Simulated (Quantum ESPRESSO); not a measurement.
**Projected density-of-states run of Ru (part 1 of 2)**

- system: Ru (P6₃/mmc, 2 atoms in the cell)
- method: Kohn-Sham DFT of a periodic cell, LDA, spin-orbit coupling, PseudoDojo 0.4 FR PBEsol standard, no spin polarisation (Quantum ESPRESSO 7.5)

The structure derives from an entry of the Crystallography Open Database.

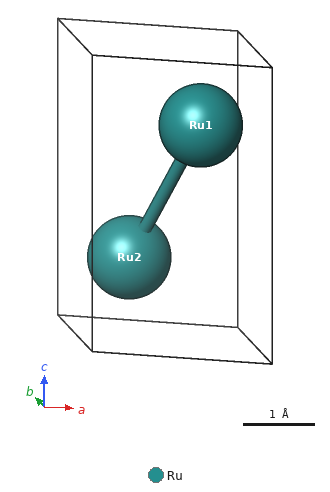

Figure 1. The input geometry (ball-and-stick view of the cell of the calculation, seen slightly off an axis; atoms are numbered from 1 in the order of the input). An atom can appear more than once, as a periodic image.

Input:
```
&CONTROL
  calculation = 'scf'
  prefix = 'pwscf'
  outdir = './tmp'
  pseudo_dir = './pseudo'
  tprnfor = .true.
  tstress = .true.
  disk_io = 'low'
/
&SYSTEM
  space_group = 194
  A = 2.7058
  C = 4.2819
  nat = 1
  ntyp = 1
  ecutwfc = 84
  nbnd = 48
  input_dft = 'pz'
  occupations = 'smearing'
  smearing = 'gaussian'
  degauss = 0.00999582
  noncolin = .true.
  lspinorb = .true.
/
&ELECTRONS
  conv_thr = 4d-10
  electron_maxstep = 120
  mixing_beta = 0.5
/
ATOMIC_SPECIES
Ru   101.0700 Ru.upf
ATOMIC_POSITIONS crystal_sg
Ru     0.6666666667    0.3333333333    0.7500000000
K_POINTS automatic
9 9 5 0 0 0
```

File nscf.in:
```
&CONTROL
  calculation = 'nscf'
  prefix = 'pwscf'
  outdir = './tmp'
  pseudo_dir = './pseudo'
  disk_io = 'low'
/
&SYSTEM
  space_group = 194
  A = 2.7058
  C = 4.2819
  nat = 1
  ntyp = 1
  ecutwfc = 84
  nbnd = 48
  input_dft = 'pz'
  occupations = 'tetrahedra_opt'
  noncolin = .true.
  lspinorb = .true.
/
&ELECTRONS
  conv_thr = 1d-08
  electron_maxstep = 120
  mixing_beta = 0.5
/
ATOMIC_SPECIES
Ru   101.0700 Ru.upf
ATOMIC_POSITIONS crystal_sg
Ru     0.6666666667    0.3333333333    0.7500000000
K_POINTS automatic
14 14 8 0 0 0
```

File projwfc.in:
```
&PROJWFC
  prefix = 'pwscf'
  outdir = './tmp'
  filpdos = 'p'
  Emin = 8
  Emax = 33
  DeltaE = 0.05
/
```

Launched with:
```bash
OMP_NUM_THREADS=1 pw.x -in pw.in > pw.out
OMP_NUM_THREADS=1 pw.x -in nscf.in > nscf.out
OMP_NUM_THREADS=1 projwfc.x -in projwfc.in > projwfc.out
```

What the program printed:
```
This program is part of the open-source Quantum ESPRESSO suite
     for quantum simulation of materials; please cite
         "P. Giannozzi et al., J. Phys.:Condens. Matter 21 395502 (2009);
         "P. Giannozzi et al., J. Phys.:Condens. Matter 29 465901 (2017);
         "P. Giannozzi et al., J. Chem. Phys. 152 154105 (2020);
          URL
     in publications or presentations arising from this work. More details at

     IMPORTANT: XC functional enforced from input :
     Exchange-correlation= PZ
                           (   1   1   0   0   0   0   0)
     Any further DFT definition will be discarded
     Please, verify this is what you really want

     G-vector sticks info
     --------------------
     sticks:   dense  smooth     PW     G-vecs:    dense   smooth      PW
     Sum         595     595    187                18953    18953    3091

     Using Slab Decomposition

     bravais-lattice index     =            4
     lattice parameter (alat)  =       5.1132  a.u.
     unit-cell volume          =     183.2125 (a.u.)^3
     number of atoms/cell      =            2
     number of atomic types    =            1
     number of electrons       =        32.00
     number of Kohn-Sham states=           48
     kinetic-energy cutoff     =      84.0000  Ry
     charge density cutoff     =     336.0000  Ry
     scf convergence threshold =      4.0E-10
     mixing beta               =       0.5000
     number of iterations used =            8  plain     mixing
     Exchange-correlation= PZ
                           (   1   1   0   0   0   0   0)
     Non magnetic calculation with spin-orbit

     celldm(1)=   5.113221  celldm(2)=   0.000000  celldm(3)=   1.582489
     celldm(4)=   0.000000  celldm(5)=   0.000000  celldm(6)=   0.000000

     crystal axes: (cart. coord. in units of alat)
               a(1) = (   1.000000   0.000000   0.000000 )
               a(2) = (  -0.500000   0.866025   0.000000 )
               a(3) = (   0.000000   0.000000   1.582489 )

     reciprocal axes: (cart. coord. in units 2 pi/alat)
               b(1) = (  1.000000  0.577350 -0.000000 )
               b(2) = (  0.000000  1.154701  0.000000 )
               b(3) = (  0.000000 -0.000000  0.631916 )

     PseudoPot. # 1 for Ru read from file:
     Ru.upf
     Pseudo is Norm-conserving + core correction, Zval = 16.0
     Generated using ONCVPSP code by D. R. Hamann
     Using radial grid of 1584 points, 10 beta functions with:
                l(1) =   0
                l(2) =   0
                l(3) =   1
                l(4) =   1
                l(5) =   1
                l(6) =   1
                l(7) =   2
                l(8) =   2
                l(9) =   2
               l(10) =   2

     atomic species   valence    mass     pseudopotential
     Ru               16.00   101.07000     Ru( 1.00)

     24 Sym. Ops., with inversion, found (12 have fractional translation)

   Cartesian axes

     site n.     atom                  positions (alat units)
         1        Ru     tau(   1) = (   0.5000000   0.2886751   1.1868671  )
         2        Ru     tau(   2) = (   0.0000000   0.5773503   0.3956224  )

     number of k points=    36  Gaussian smearing, width (Ry)=  0.0100
                       cart. coord. in units 2pi/alat
        k(    1) = (   0.0000000   0.0000000   0.0000000), wk =   0.0024691
        k(    2) = (   0.0000000   0.0000000   0.1263831), wk =   0.0049383
        k(    3) = (   0.0000000   0.0000000   0.2527663), wk =   0.0049383
        k(    4) = (   0.0000000   0.1283001   0.0000000), wk =   0.0148148
        k(    5) = (   0.0000000   0.1283001   0.1263831), wk =   0.0296296
        k(    6) = (   0.0000000   0.1283001   0.2527663), wk =   0.0296296
        k(    7) = (   0.0000000   0.2566001   0.0000000), wk =   0.0148148
        k(    8) = (   0.0000000   0.2566001   0.1263831), wk =   0.0296296
        k(    9) = (   0.0000000   0.2566001   0.2527663), wk =   0.0296296
        k(   10) = (   0.0000000   0.3849002   0.0000000), wk =   0.0148148
        k(   11) = (   0.0000000   0.3849002   0.1263831), wk =   0.0296296
        k(   12) = (   0.0000000   0.3849002   0.2527663), wk =   0.0296296
        k(   13) = (   0.0000000   0.5132002   0.0000000), wk =   0.0148148
        k(   14) = (   0.0000000   0.5132002   0.1263831), wk =   0.0296296
        k(   15) = (   0.0000000   0.5132002   0.2527663), wk =   0.0296296
        k(   16) = (   0.1111111   0.1924501   0.0000000), wk =   0.0148148
        k(   17) = (   0.1111111   0.1924501   0.1263831), wk =   0.0296296
        k(   18) = (   0.1111111   0.1924501   0.2527663), wk =   0.0296296
        k(   19) = (   0.1111111   0.3207501   0.0000000), wk =   0.0296296
        k(   20) = (   0.1111111   0.3207501   0.1263831), wk =   0.0592593
        k(   21) = (   0.1111111   0.3207501   0.2527663), wk =   0.0592593
        k(   22) = (   0.1111111   0.4490502   0.0000000), wk =   0.0296296
        k(   23) = (   0.1111111   0.4490502   0.1263831), wk =   0.0592593
        k(   24) = (   0.1111111   0.4490502   0.2527663), wk =   0.0592593
        k(   25) = (   0.1111111   0.5773503   0.0000000), wk =   0.0148148
        k(   26) = (   0.1111111   0.5773503   0.1263831), wk =   0.0296296
        k(   27) = (   0.1111111   0.5773503   0.2527663), wk =   0.0296296
        k(   28) = (   0.2222222   0.3849002   0.0000000), wk =   0.0148148
        k(   29) = (   0.2222222   0.3849002   0.1263831), wk =   0.0296296
        k(   30) = (   0.2222222   0.3849002   0.2527663), wk =   0.0296296
        k(   31) = (   0.2222222   0.5132002   0.0000000), wk =   0.0296296
        k(   32) = (   0.2222222   0.5132002   0.1263831), wk =   0.0592593
        k(   33) = (   0.2222222   0.5132002   0.2527663), wk =   0.0592593
        k(   34) = (   0.3333333   0.5773503   0.0000000), wk =   0.0049383
        k(   35) = (   0.3333333   0.5773503   0.1263831), wk =   0.0098765
        k(   36) = (   0.3333333   0.5773503   0.2527663), wk =   0.0098765

     Dense  grid:    18953 G-vectors     FFT dimensions: (  30,  30,  48)

     Initial potential from superposition of free atoms

     starting charge      31.9986, renormalised to      32.0000
     Starting wfcs are   40 randomized atomic wfcs +    8 random wfcs

     Self-consistent Calculation

     iteration #  1     ecut=    84.00 Ry     beta= 0.50
     Davidson diagonalization with overlap
     ethr =  1.00E-02,  avg # of iterations =  4.6

     Threshold (ethr) on eigenvalues was too large:
     Diagonalizing with lowered threshold

     Davidson diagonalization with overlap
     ethr =  9.88E-04,  avg # of iterations =  1.2

     total energy              =    -403.92052086 Ry
     estimated scf accuracy    <       0.32312868 Ry

     iteration #  2     ecut=    84.00 Ry     beta= 0.50
     Davidson diagonalization with overlap
     ethr =  1.01E-03,  avg # of iterations =  2.0

     total energy              =    -403.99503042 Ry
     estimated scf accuracy    <       0.00828378 Ry

     iteration #  3     ecut=    84.00 Ry     beta= 0.50
     Davidson diagonalization with overlap
     ethr =  2.59E-05,  avg # of iterations =  4.6

     total energy              =    -403.99573656 Ry
     estimated scf accuracy    <       0.00101444 Ry

     iteration #  4     ecut=    84.00 Ry     beta= 0.50
     Davidson diagonalization with overlap
     ethr =  3.17E-06,  avg # of iterations =  3.5

     total energy              =    -403.99583463 Ry
     estimated scf accuracy    <       0.00003990 Ry

     iteration #  5     ecut=    84.00 Ry     beta= 0.50
     Davidson diagonalization with overlap
     ethr =  1.25E-07,  avg # of iterations =  2.0

     total energy              =    -403.99584082 Ry
     estimated scf accuracy    <       0.00000107 Ry

     iteration #  6     ecut=    84.00 Ry     beta= 0.50
     Davidson diagonalization with overlap
     ethr =  3.35E-09,  avg # of iterations =  2.0

     total energy              =    -403.99584091 Ry
     estimated scf accuracy    <       0.00000003 Ry

     iteration #  7     ecut=    84.00 Ry     beta= 0.50
     Davidson diagonalization with overlap
     ethr =  1.03E-10,  avg # of iterations =  2.5

     total energy              =    -403.99584092 Ry
     estimated scf accuracy    <          5.9E-09 Ry

     iteration #  8     ecut=    84.00 Ry     beta= 0.50
     Davidson diagonalization with overlap
     ethr =  1.86E-11,  avg # of iterations =  2.0

     End of self-consistent calculation

          k = 0.0000 0.0000 0.0000 (  2369 PWs)   bands (ev):

   -49.5055 -49.5055 -49.2976 -49.2976 -21.8110 -21.8110 -21.3215 -21.3215
   -18.6398 -18.6398 -18.0252 -18.0252 -17.8406 -17.8406 -17.7993 -17.7993
    15.3875  15.3875  17.1891  17.1891  20.6900  20.6900  20.9491  20.9491
    20.9808  20.9808  21.3490  21.3490  21.6456  21.6456  22.0150  22.0150
    22.1570  22.1570  24.5764  24.5764  24.7220  24.7220  24.7546  24.7546
    33.7203  33.7203  38.5249  38.5249  41.0911  41.0911  41.7175  41.7175

          k = 0.0000 0.0000 0.1264 (  2382 PWs)   bands (ev):

   -49.4860 -49.4860 -49.3178 -49.3178 -21.7599 -21.7599 -21.3640 -21.3640
   -18.5688 -18.5688 -18.0077 -18.0077 -17.8892 -17.8892 -17.8584 -17.8584
    15.8254  15.8254  17.3259  17.3259  20.5265  20.5265  20.6876  20.6876
    20.8307  20.8307  21.1345  21.1345  21.3872  21.3872  22.5683  22.5683
    22.6559  22.6559  23.4124  23.4124  24.5961  24.5961  24.7349  24.7349
    35.4894  35.4894  37.9246  37.9246  40.6383  40.6383  42.4667  42.4667

          k = 0.0000 0.0000 0.2528 (  2400 PWs)   bands (ev):

   -49.4345 -49.4345 -49.3702 -49.3702 -21.6306 -21.6306 -21.4795 -21.4795
   -18.3740 -18.3740 -18.1146 -18.1146 -17.9619 -17.9619 -17.9048 -17.9048
    16.8758  16.8758  17.4913  17.4913  20.4668  20.4668  20.4893  20.4893
    20.6815  20.6815  20.7187  20.7187  20.9162  20.9162  21.3435  21.3435
    23.5400  23.5400  23.6108  23.6108  24.3181  24.3181  24.4099  24.4099
    37.7949  37.7949  38.2651  38.2651  39.8971  39.8971  42.7548  42.7548

          k = 0.0000 0.1283 0.0000 (  2385 PWs)   bands (ev):

   -49.4876 -49.4876 -49.2907 -49.2907 -21.8169 -21.8169 -21.3630 -21.3630
   -18.6401 -18.6401 -18.0807 -18.0807 -17.9132 -17.9132 -17.8252 -17.8252
    15.8358  15.8358  17.5233  17.5233  20.2167  20.2167  21.1694  21.1694
    21.2540  21.2540  21.4107  21.4107  21.6654  21.6654  21.8018  21.8018
    21.9232  21.9232  22.7731  22.7731  24.8262  24.8262  27.3211  27.3211
    33.6493  33.6493  39.2246  39.2246  41.5761  41.5761  42.2308  42.2308

          k = 0.0000 0.1283 0.1264 (  2388 PWs)   bands (ev):

   -49.4690 -49.4690 -49.3097 -49.3097 -21.7704 -21.7704 -21.4032 -21.4032
   -18.5736 -18.5736 -18.0620 -18.0620 -17.9688 -17.9688 -17.8697 -17.8697
    16.2466  16.2466  17.6854  17.6854  20.2400  20.2400  20.7589  20.7589
    20.8163  20.8163  20.9609  20.9609  21.5767  21.5767  22.2062  22.2062
    22.4763  22.4763  22.7773  22.7773  24.7642  24.7642  26.2636  26.2636
    35.4900  35.4900  38.6610  38.6610  41.1169  41.1169  42.4109  42.4109

          k = 0.0000 0.1283 0.2528 (  2402 PWs)   bands (ev):

   -49.4202 -49.4202 -49.3594 -49.3594 -21.6519 -21.6519 -21.5117 -21.5117
   -18.3933 -18.3933 -18.1598 -18.1598 -18.0063 -18.0063 -17.9388 -17.9388
    17.2600  17.2600  17.9102  17.9102  20.0411  20.0411  20.0691  20.0691
    20.5729  20.5729  20.8724  20.8724  21.1016  21.1016  21.4259  21.4259
    23.4843  23.4843  23.7394  23.7394  24.3516  24.3516  24.9162  24.9162
    38.3920  38.3920  38.4577  38.4577  40.3326  40.3326  42.7269  42.7269

          k = 0.0000 0.2566 0.0000 (  2381 PWs)   bands (ev):

   -49.4403 -49.4403 -49.2747 -49.2747 -21.8334 -21.8334 -21.4737 -21.4737
   -18.6368 -18.6368 -18.2074 -18.2074 -18.1066 -18.1066 -17.8836 -17.8836
    16.9407  16.9407  18.0512  18.0512  19.7692  19.7692  19.9908  19.9908
    20.9647  20.9647  21.2759  21.2759  22.0181  22.0181  22.2281  22.2281
    22.5059  22.5059  22.8218  22.8218  25.1086  25.1086  30.1593  30.1593
    33.4385  33.4385  38.5047  38.5047  40.9138  40.9138  41.3977  41.3977

          k = 0.0000 0.2566 0.1264 (  2390 PWs)   bands (ev):

   -49.4247 -49.4247 -49.2907 -49.2907 -21.7989 -21.7989 -21.5078 -21.5078
   -18.5870 -18.5870 -18.1909 -18.1909 -18.1464 -18.1464 -17.9144 -17.9144
    17.1819  17.1819  18.2716  18.2716  19.6594  19.6594  19.9722  19.9722
    20.5767  20.5767  21.2532  21.2532  21.8322  21.8322  22.4156  22.4156
    22.7481  22.7481  23.0330  23.0330  24.9386  24.9386  28.3001  28.3001
    35.5446  35.5446  38.7149  38.7149  40.6956  40.6956  41.5089  41.5089

          k = 0.0000 0.2566 0.2528 (  2390 PWs)   bands (ev):

   -49.3835 -49.3835 -49.3324 -49.3324 -21.7086 -21.7086 -21.5974 -21.5974
   -18.4573 -18.4573 -18.2978 -18.2978 -18.0946 -18.0946 -17.9961 -17.9961
    17.8213  17.8213  18.5758  18.5758  19.1778  19.1778  19.8117  19.8117
    20.5421  20.5421  21.2697  21.2697  21.4795  21.4795  21.9410  21.9410
    23.4991  23.4991  24.1786  24.1786  24.3717  24.3717  25.9739  25.9739
    38.2676  38.2676  39.3075  39.3075  40.3088  40.3088  41.1466  41.1466

          k = 0.0000 0.3849 0.0000 (  2395 PWs)   bands (ev):

   -49.3813 -49.3813 -49.2613 -49.2613 -21.8511 -21.8511 -21.6140 -21.6140
   -18.6254 -18.6254 -18.3305 -18.3305 -18.3186 -18.3186 -17.9601 -17.9601
    17.6022  17.6022  17.9863  17.9863  18.6938  18.6938  20.4266  20.4266
    20.7105  20.7105  21.3583  21.3583  21.6204  21.6204  23.6421  23.6421
    24.0085  24.0085  24.1915  24.1915  25.3139  25.3139  32.8863  32.8863
    33.1897  33.1897  34.9717  34.9717  38.6046  38.6046  39.1130  39.1130

          k = 0.0000 0.3849 0.1264 (  2384 PWs)   bands (ev):

   -49.3700 -49.3700 -49.2729 -49.2729 -21.8315 -21.8315 -21.6394 -21.6394
   -18.6082 -18.6082 -18.3826 -18.3826 -18.2598 -18.2598 -17.9769 -17.9769
    17.4744  17.4744  18.0091  18.0091  19.2188  19.2188  19.7102  19.7102
    20.9537  20.9537  21.2261  21.2261  22.4985  22.4985  23.6561  23.6561
    23.8111  23.8111  24.0462  24.0462  25.0852  25.0852  29.8196  29.8196
    35.1961  35.1961  36.2384  36.2384  39.1497  39.1497  39.4788  39.4788

          k = 0.0000 0.3849 0.2528 (  2386 PWs)   bands (ev):

   -49.3401 -49.3401 -49.3030 -49.3030 -21.7769 -21.7769 -21.7033 -21.7033
   -18.5547 -18.5547 -18.4706 -18.4706 -18.1501 -18.1501 -18.0409 -18.0409
    17.5416  17.5416  18.0572  18.0572  18.9717  18.9717  19.5306  19.5306
    21.6693  21.6693  21.8145  21.8145  22.6071  22.6071  22.8054  22.8054
    24.1310  24.1310  24.5920  24.5920  24.8222  24.8222  26.9498  26.9498
    36.3362  36.3362  37.6769  37.6769  39.1890  39.1890  41.1107  41.1110

          k = 0.0000 0.5132 0.0000 (  2367 PWs)   bands (ev):

   -49.3358 -49.3358 -49.2594 -49.2594 -21.8511 -21.8511 -21.7247 -21.7247
   -18.5969 -18.5969 -18.5016 -18.5016 -18.3615 -18.3615 -18.0208 -18.0208
    17.3021  17.3021  18.0028  18.0028  18.0291  18.0291  20.4369  20.4369
    21.3926  21.3926  21.4550  21.4550  21.8536  21.8536  24.7373  24.7373
    25.1100  25.1100  25.4203  25.4203  26.6247  26.6247  30.6131  30.6131
    34.2442  34.2442  35.0350  35.0350  36.7432  36.7432  38.0334  38.0334

          k = 0.0000 0.5132 0.1264 (  2372 PWs)   bands (ev):

   -49.3285 -49.3285 -49.2667 -49.2667 -21.8442 -21.8442 -21.7413 -21.7413
   -18.6114 -18.6114 -18.5401 -18.5401 -18.2879 -18.2879 -18.0274 -18.0274
    17.2492  17.2492  17.5165  17.5165  19.0489  19.0489  19.6309  19.6309
    20.7729  20.7729  21.8603  21.8603  23.4827  23.4827  24.4749  24.4749
    24.8640  24.8640  25.2569  25.2569  26.1072  26.1072  29.6346  29.6346
    33.8398  33.8398  35.3571  35.3571  37.7275  37.7275  38.3456  38.3456

          k = 0.0000 0.5132 0.2528 (  2379 PWs)   bands (ev):

   -49.3094 -49.3094 -49.2858 -49.2858 -21.8204 -21.8204 -21.7807 -21.7807
   -18.6193 -18.6193 -18.5919 -18.5919 -18.1643 -18.1643 -18.0687 -18.0687
    17.1903  17.1903  17.6442  17.6442  18.7443  18.7443  19.1974  19.1974
    21.7254  21.7254  22.8096  22.8096  23.1089  23.1089  24.6025  24.6025
    24.9558  24.9558  25.1196  25.1196  25.6069  25.6069  27.6516  27.6516
    34.1109  34.1109  34.8127  34.8127  39.5313  39.5313  40.0335  40.0335

          k = 0.1111 0.1925 0.0000 (  2397 PWs)   bands (ev):

   -49.4550 -49.4550 -49.2792 -49.2792 -21.8282 -21.8282 -21.4389 -21.4389
   -18.6373 -18.6373 -18.1738 -18.1738 -18.0427 -18.0427 -17.8701 -17.8701
    16.6421  16.6421  18.0430  18.0430  19.6503  19.6503  20.5062  20.5062
    21.0337  21.0337  21.2021  21.2021  21.8913  21.8913  22.0225  22.0225
    22.3615  22.3615  22.6960  22.6960  24.9805  24.9805  29.4187  29.4187
    33.5151  33.5151  39.5792  39.5792  40.8192  40.8192  41.9831  41.9832

          k = 0.1111 0.1925 0.1264 (  2406 PWs)   bands (ev):
```

Run time: the Quantum ESPRESSO run behind this (2 atoms in its input) took 3.7 min (wall time) on one thread of AMD EPYC 7B13 (Zen 3). The host was shared with other jobs, which can slow a run.
